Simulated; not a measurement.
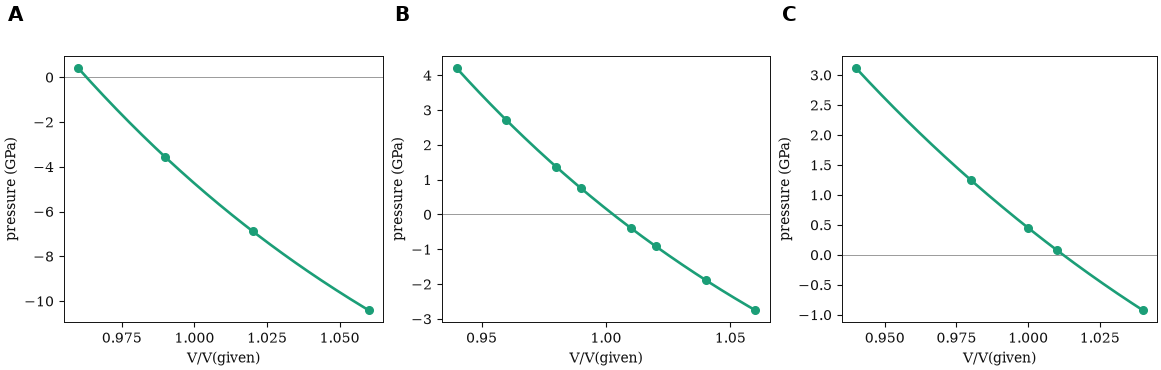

Each panel shows the pressure against V/V(given) for one of these solids: MgTe, P6_3mc (No. 186), 33.0 Å³/atom; Se, P3_121 (No. 152), 27.3 Å³/atom; ZnCu, Pm-3m (No. 221), 12.8 Å³/atom.

Calculation: periodic Kohn-Sham DFT of a crystal at fixed atoms, scaled to the stated factor times the given cell; pressure positive in compression, energy less spherical unpolarised free atoms. Level: PBEsol.

Q: Which panel belongs to which solid?

A: A is ZnCu (pressure from −10.4 GPa to 0.4 GPa); B is Se (pressure from −2.751 GPa to 4.203 GPa); C is MgTe (pressure from −0.924 GPa to 3.115 GPa).

For MgTe, limits of the calculation: PAW files made with PBE; field gradient without spin-orbit coupling on heavy atoms; no spin-orbit coupling on heavy atoms; the atomic fractions, and in a volume scan the shape, are frozen while scaling, which makes layered, chain and framework solids too stiff.

For Se, limits of the calculation: the atomic fractions, and in a volume scan the shape, are frozen while scaling, which makes layered, chain and framework solids too stiff.

For ZnCu, limits of the calculation: PAW files made with PBE.

Timing: 17 timed runs behind this (inputs of 2 to 4 atoms) needed 5.2 to 63 s of wall time each (median 5.5 s), on one thread of Arm Neoverse V1 or Arm Neoverse V2. Launch command of the longest: `dft run input.yaml --threads 1 --pin off --max-ram 6144MiB --backend cpu --events-out ev --progress --plain --runs-dir out`. The hosts were shared with other jobs. The program was a development build.
